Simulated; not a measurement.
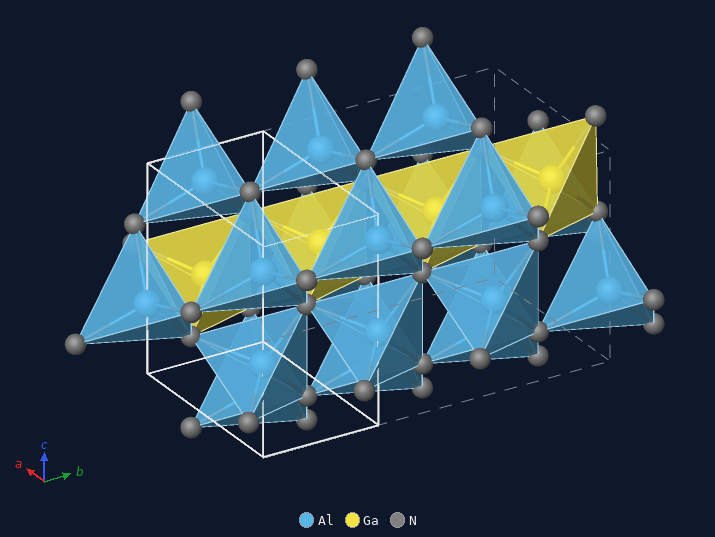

Shown here is a polyhedral view of the crystal, taken from a general direction. The picture spans 1×3×1 cells, one conventional unit cell being drawn with solid lines. Some atoms of the next cells are drawn as well.

Summary of the structure:

- Chemical formula Al₃GaN₄.
- It is primitive monoclinic, space group Pm (No. 6).
- It has 8 atoms to the cell (3 Al, 1 Ga, 4 N).
- The polyhedra are AlN4 tetrahedra and GaN4 tetrahedra; they share corners.
- Al is coordinated by four N in a tetrahedral arrangement. Ga is linked to four N in a tetrahedral arrangement.
- The coordination, counted out to bonding distance, is N 4.
- The bonds build a three-dimensional framework.

The starting point was a structure listed in the Materials Project. The cell was then strained or its atoms displaced on purpose. A calculation with the program used it as input.

At this level of theory the run's own cell isn't at rest (stretched, at -23 GPa), so its distances can differ from those at equilibrium, the more so the softer the solid.

The r2SCAN single point behind this (8 atoms in its input) took 21 s (wall time) on 2 threads of Arm Neoverse V2, with a peak memory of 0.58 GiB. Launch command: `dft run input.yaml --threads 2 --pin off --max-ram 5120MiB --backend cpu --events-out ev --progress --plain --runs-dir out`. The host was shared with other jobs. The program was a development build.
